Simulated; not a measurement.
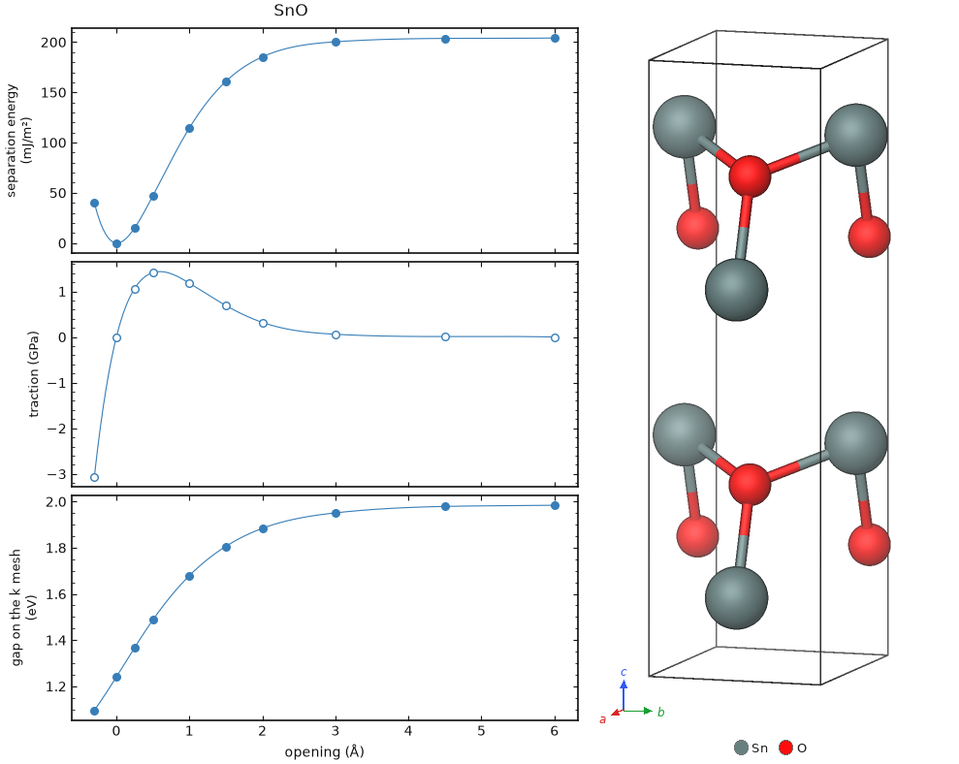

Calculation: rigid opening of a crystal across a plane by lengthening cell vector c along the normal, one cut a cell, unrelaxed, by plane-wave density functional theory with PAW datasets, free energies less that of the undisturbed cell; scalar-relativistic. Level: PBEsol, no spin polarisation.

- wave cutoff: 420 eV
- k mesh: 7×8×3
- occupations: Gaussian
- smearing width: 0.05 eV
- k shift: (0, 0, 0) (mesh steps)
- start: relaxed
- height of the cut: 0 (fraction of cell vector c)

Structure:
```xyz
8
Lattice="0.0000 0.0000 -3.8942 -3.3156 0.0000 0.0000 0.0000 11.4100 0.0000" Properties=species:S:1:pos:R:3 pbc="T T T"
Sn    0.0000    9.8913   -1.8452
Sn    0.0000    4.1863   -1.8452
Sn   -1.6578    1.5187   -3.7922
Sn   -1.6578    7.2237   -3.7922
O     0.0000    2.1985   -1.0755
O     0.0000    7.9035   -1.0755
O    -1.6578    9.2115   -3.0225
O    -1.6578    3.5065   -3.0225
```

**Figure.** Separation energy, traction and gap on the k mesh against opening for SnO, space group Pmn2_1 (No. 31). The cell is drawn beside the plot.

The energy levels off at about 204 mJ/m², the work of separating the two rigid halves, or 102 mJ/m² for each new face on average. The energy rises on both sides of the starting structure, which is therefore the lowest of these points. The separation energy is 39.9 mJ/m² at opening −0.30 Å and 204.1 mJ/m² at 6.00 Å; the lowest computed point is at opening 0.00 Å (0.0 mJ/m²), in a single well. The traction goes from −3.06 GPa at opening −0.30 Å to 0.00 GPa at 6.00 Å, not monotonically, with a high of 1.41 GPa at 0.50 Å. The gap on the k mesh stays open and runs from 1.096 eV at opening −0.30 Å to 1.984 eV at 6.00 Å.

Caveats: odd k mesh can miss points on the zone edge.

Time and hardware: 10 of the runs behind this (PBEsol single point; inputs of 8 atoms) needed 20 to 42 s of wall time each (median 27 s), on 2 threads of Intel Xeon at 2.5 GHz (Skylake/Cascade Lake). Launch command: `dft run input.yaml --threads 2 --pin off --max-ram 5120MiB --backend cpu --events-out ev --progress --plain --runs-dir out`. The hosts were shared with other jobs. The program was a development build.
